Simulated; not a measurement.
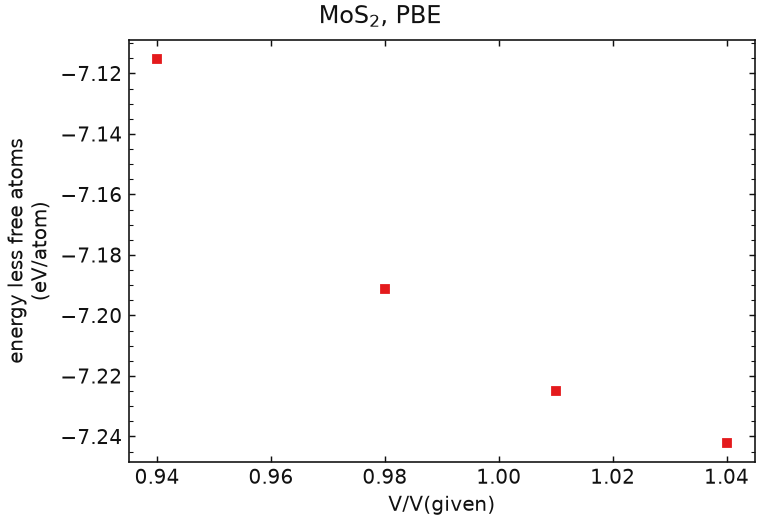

The plot gives the computed energy less free atoms against V/V(given) for MoS₂, space group R3m (No. 160).

The given structure:
```cif
data_structure
_symmetry_space_group_name_H-M 'P 1'
_symmetry_Int_Tables_number 1
_cell_length_a 6.3898
_cell_length_b 6.3898
_cell_length_c 6.3898
_cell_angle_alpha 28.660
_cell_angle_beta 28.660
_cell_angle_gamma 28.660
_cell_volume 53.05
loop_
_atom_site_label
_atom_site_type_symbol
_atom_site_fract_x
_atom_site_fract_y
_atom_site_fract_z
_atom_site_occupancy
Mo1 Mo 0.00000 0.00000 0.00000 1
S1 S 0.74840 0.74840 0.74840 1
S2 S 0.58490 0.58490 0.58490 1
```

How it was computed, with an electronic-structure code: periodic Kohn-Sham DFT of a crystal at fixed atoms, scaled to the stated factor times the given cell; pressure positive in compression, energy less spherical unpolarised free atoms. Level: PBE.

- method: all-electron LAPW
- relativity: scalar
- k mesh: 13×13×13
- occupations: Fermi–Dirac
- smearing width: 0.05 eV
- basis error target: 0.5 (meV/atom)
- nucleus: Gaussian

V(given) is 17.68 Å³/atom.

From this curve and the settings, what does the calculation give for the pressure at the same points?

The pressure falls from 21.7 GPa at V/V(given) 0.94 to 2.9 GPa at 1.04.

```tsv
V/V(given)	pressure (GPa)
0.94	21.7
0.98	13.0
1.01	7.6
1.04	2.9
```

Note: the volumes run don't bracket the minimum of the energy, so any equilibrium value is extrapolated; the atomic fractions, and in a volume scan the shape, are frozen while scaling, which makes layered, chain and framework solids too stiff.

Timing: 4 timed runs behind this (inputs of 3 atoms) took 2.3 to 2.5 min of wall time each, on one thread of Intel Xeon Platinum 8488C (Sapphire Rapids). Launch command: `dft run input.yaml --threads 1 --pin off --max-ram 4096MiB --backend cpu --events-out ev --progress --plain --runs-dir out`. The hosts were shared, so the times are rough. The program was a development build.
